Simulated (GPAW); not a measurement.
This input was run:

```python
from ase import Atoms
from ase.dft.bandgap import bandgap
from ase.io import write
from ase.units import GPa
from gpaw import GPAW, PW

atoms = Atoms(['Mo', 'Mo', 'S', 'S', 'S', 'S'],
              cell=[[3.184541456, 0.0, 0.0],
                    [-1.592270728, 2.7578938003, 0.0],
                    [0.0, 0.0, 21.67053472]],
              scaled_positions=[[0.3333333333, 0.6666666667, 0.85116023],
                                [0.6666666667, 0.3333333333, 0.14883977],
                                [0.6666666667, 0.3333333333, 0.77962539],
                                [0.3333333333, 0.6666666667, 0.077251],
                                [0.6666666667, 0.3333333333, 0.922749],
                                [0.3333333333, 0.6666666667, 0.22037461]],
              pbc=True)

calc = GPAW(mode=PW(600),
            xc='LDA',
            kpts={'size': (6, 6, 1), 'gamma': True},
            occupations={'name': 'fermi-dirac', 'width': 0.05},
            nbands=46,
            convergence={'density': 1e-05, 'energy': 1e-05},
            maxiter=150,
            txt='gpaw.txt')
atoms.calc = calc
energy = atoms.get_potential_energy()
forces = atoms.get_forces()
stress = atoms.get_stress()
calc.write('gs.gpw')
write('result.traj', atoms)
print(f'Energy: {energy:.6f} eV')
print('Forces (eV/A):')
print(forces.round(4))
print('Stress (GPa):', (stress / GPa).round(3))
print('Fermi level:', round(calc.get_fermi_level(), 4), 'eV')
print(f'Gap: {bandgap(calc)[0]:.4f} eV, direct: {bandgap(calc, direct=True)[0]:.4f} eV')

path = atoms.cell.bandpath('GMKGALHA,LM,KH', npoints=100, eps=1e-4)
bs_calc = calc.fixed_density(kpts=path, symmetry='off', nbands=78,
                             convergence={'bands': 'CBM+6.0', 'eigenstates': 1e-6}, txt='bands.txt')
bs = bs_calc.band_structure()
bs.write('bs.json')
print(f'Gap on the path: {bandgap(bs_calc)[0]:.4f} eV')
```

System: a slab of MoS2, 6 atoms in the cell.

Method: LDA, the program's PAW data sets (release 1.2.1) made for this functional, no spin polarisation, no spin-orbit coupling, 6×6×1 k mesh, 600 eV cutoff, Fermi-Dirac smearing of 0.05 eV (GPAW 26.7.0).

What will the band structure look like? The path is Γ–M–K–Γ.

A semiconductor. The gap along this path is 1.21 eV and indirect, from the valence-band top at Γ to the conduction-band bottom at K; the smallest direct gap is 1.62 eV, at K. The top valence level at Γ is a single band, not degenerate (spin aside). The top valence band spans 1.3 eV and the lowest conduction band 1.2 eV. The direct gaps are 1.62 eV at K, 2.80 eV at M and 2.37 eV at Γ.

Spin-orbit coupling is left out, which matters for Mo. The spacing between the layers, which shifts such gaps, was taken as given. LDA, GGA and most meta-GGA functionals understate gaps.

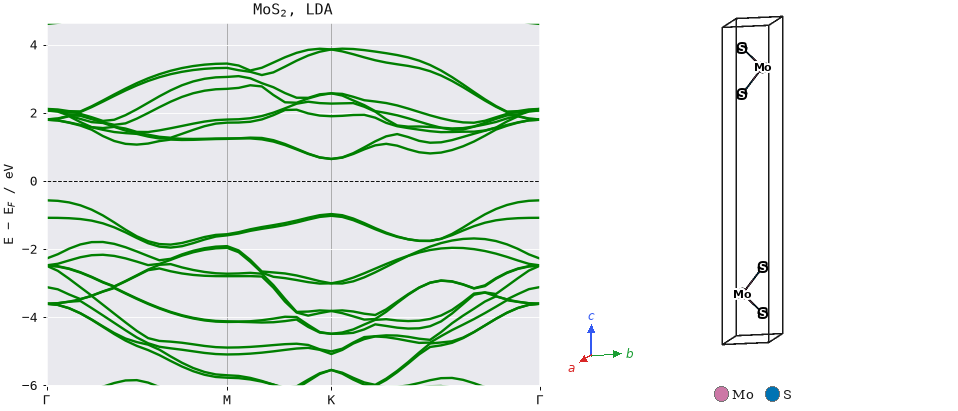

Band structure, beside the structure. Energies are counted from the Fermi level.

Run time: the LDA band structure behind this (6 atoms in its input) took 12 min (wall time) on one thread of Arm Neoverse V1. The host was shared with other jobs.
